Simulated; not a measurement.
System: Ta.

```yaml
crystal:
  lattice:
    - [3.30256, 0.00000, 0.00000]
    - [0.00000, 3.30256, 0.00000]
    - [0.00000, 0.00000, 3.30256]
  atoms:
    - { symbol: Ta, position: [0.00000, 0.00000, 0.00000] }
    - { symbol: Ta, position: [0.50000, 0.50000, 0.50000] }
```

Space group Im-3m.

These are results of Kohn-Sham DFT of a periodic cell, PBEsol0, built-in PAW, not measurements.

What can the converged valence pseudo-density and electron localisation function tell about the bonding?

Ta–Ta (2.86 Å): ρ at the midpoint is about 0.3 e/Å³; the ELF is about 0.25 at the midpoint: no localised pair shows between them.

Metal or insulator at this level of theory?

It has no gap at the Fermi level in this calculation.

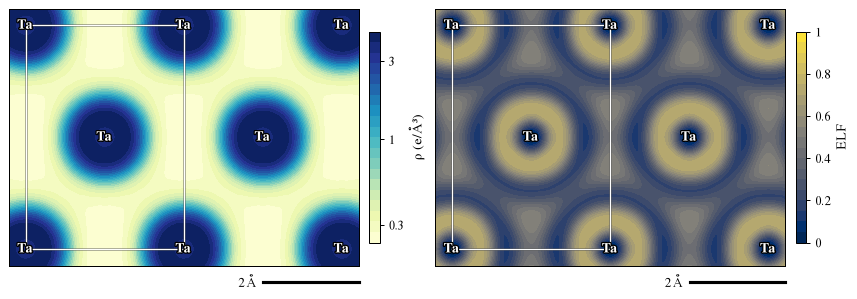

Computed valence pseudo-density and electron localisation function on the (110) plane of the conventional cell, in this order. 

Time and hardware: the PBEsol0 single point behind this took 13 s (wall time) on 2 threads of Intel Xeon at 2.7 GHz, with a peak memory of 0.61 GiB. The host was shared with other jobs. The program was a development build.
